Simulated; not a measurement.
System: Li, space group Im-3m (No. 229).

The given structure:
```yaml
crystal:
  lattice:
    - [-1.75000, 1.75000, 1.75000]
    - [1.75000, -1.75000, 1.75000]
    - [1.75000, 1.75000, -1.75000]
  atoms:
    - { symbol: Li, position: [0.00000, 0.00000, 0.00000] }
```

Calculation: biaxial strain in the xy plane and strain along z of a crystal, fractional coordinates fixed, by plane-wave density functional theory with PAW datasets, free energies less that of the undisturbed cell, pressure positive in compression. Level: PBE, no spin polarisation.

| setting | value |
| --- | --- |
| wave cutoff | 420 eV |
| k mesh | 20×20×20 |
| occupations | Gaussian |
| smearing width | 0.15 eV |
| k shift | (0, 0, 0) (mesh steps) |
| start | as given |

Describe the result: the map of the energy change and pressure over strain zz and strain xx = yy. The grid: strain zz −0.08, −0.04, 0, 0.04, 0.08 ; strain xx = yy −0.08, −0.04, 0, 0.04, 0.08.

At the origin a neighbouring grid point lies 2.69 meV/atom lower, so the given structure isn't at the minimum of this landscape. The energy change is least, −2.69 meV/atom, at strain zz of 0.04 and strain xx = yy of −0.04, and largest, 61.17 meV/atom, at strain zz of 0.08 and strain xx = yy of 0.08. The pressure is least, −2.47 GPa, at strain zz of 0.08 and strain xx = yy of 0.08, and largest, 3.72 GPa, at strain zz of −0.08 and strain xx = yy of −0.08.

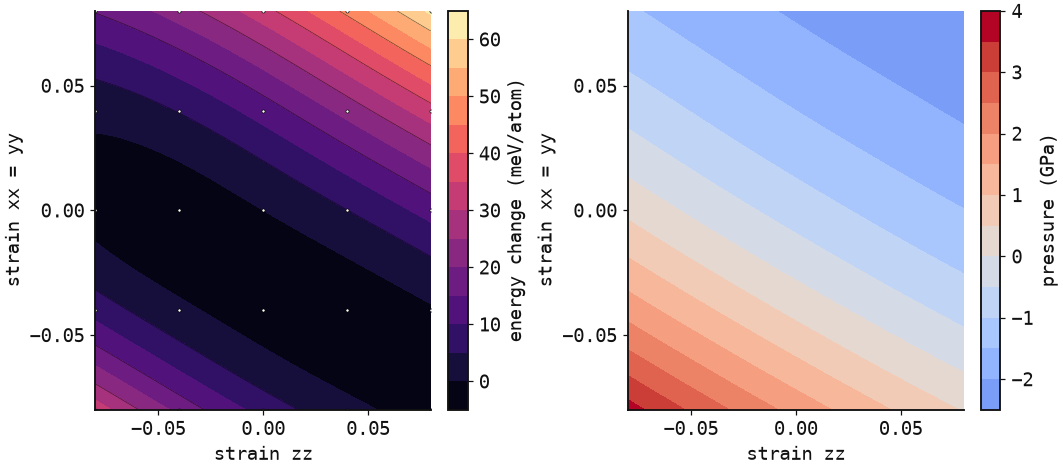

Keep in mind: reference crystal is not relaxed.

Cost: 25 of the runs behind this (PBE single point) took 2.3 to 7.5 s of wall time each (median 4.4 s), on one thread of Arm Neoverse V1 or virtual AMD Turin (Zen 5). Launch command: `dft run input.yaml --threads 1 --pin off --max-ram 2560MiB --backend cpu --events-out ev --progress --plain --runs-dir out`. The hosts were shared with other jobs. The program was a development build.
